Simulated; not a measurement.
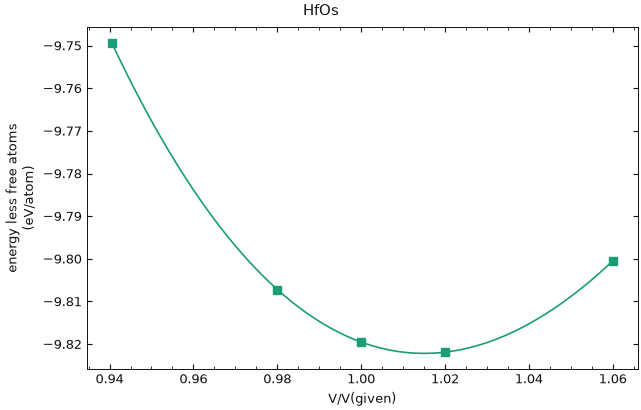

The plot gives the computed energy less free atoms against V/V(given) for HfOs, space group Pm-3m (No. 221).

Structure:
```
Hf Os
1.0
     3.24347    0.00000    0.00000
     0.00000    3.24347    0.00000
     0.00000    0.00000    3.24347
Hf Os
1 1
Direct
  0.00000 0.00000 0.00000
  0.50000 0.50000 0.50000
```

Computed with an electronic-structure code: periodic Kohn-Sham DFT of a crystal at fixed atoms, scaled to the stated factor times the given cell; pressure positive in compression, energy less spherical unpolarised free atoms. Level: PBE.

- method: all-electron LAPW
- relativity: scalar
- k mesh: 10×10×10
- occupations: Fermi–Dirac
- smearing width: 0.08 eV
- basis error target: 0.25 (meV/atom)
- nucleus: Gaussian

V(given) is 17.06 Å³/atom.

From this curve and the settings, what does the calculation give for the pressure at the same points?

The pressure falls from 19.7 GPa at V/V(given) 0.941 to −8.7 GPa at 1.060, and changes sign near 1.015.

```tsv
V/V(given)	pressure (GPa)
0.941	19.7
0.980	8.3
1.000	3.4
1.020	-1.1
1.060	-8.7
```

Limits of the calculation: no spin-orbit coupling on heavy atoms.

Time and hardware: 5 timed runs behind this (inputs of 2 atoms) took 29 to 55 s of wall time each (median 35 s), on one thread (processor not recorded). Launch command: `dft run input.yaml --threads 1 --pin off --max-ram 2048MiB --backend cpu --events-out ev --progress --plain --runs-dir out`. The program was a development build.
